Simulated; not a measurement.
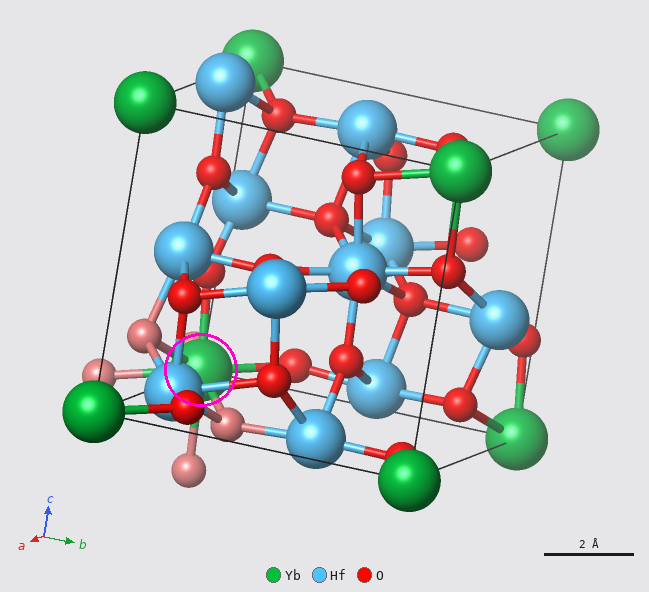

We look at a ball-and-stick model of the crystal slightly off an axis. The frame is the simulation cell; atoms at its boundary are shown with their periodic copies. The neighbours of the ringed atom that lie outside the box are added in fainter colours.

The cell is given by a = 6.78 Å, b = 7.33 Å, c = 7.33 Å, α = 90.57°, β = 116.24°, γ = 116.24°.

A stick is drawn for Hf–O up to 2.63 Å, O–Yb up to 3.29 Å (cut-off distances).

The composition is YbHf₇O₁₆.

Q: Describe the coordination of Hf.

A: Each Hf has seven O at about 2.0 to 2.3 Å. Some metal-metal contacts may not be counted.

Q: Is the bonded network molecular, chain-like, layered or three-dimensional?

A: The bonds build a three-dimensional framework.

Source of the structure: a structure listed in the Materials Project, repeated into a supercell with a point defect put in. The atoms were relaxed in a fixed cell with DFT PBE+U, scalar-relativistic, plane waves, PAW.

Cost: the PBE+U relaxation behind this (24 atoms in its input) took 47 s on 8 threads of Arm Neoverse V1, with a peak memory of 1.5 GiB. Command: `dft run input.yaml --threads 8 --pin off --max-ram 16384MiB --backend cpu --events-out ev --progress --plain --runs-dir out`. The host was shared, and the program was a development build.
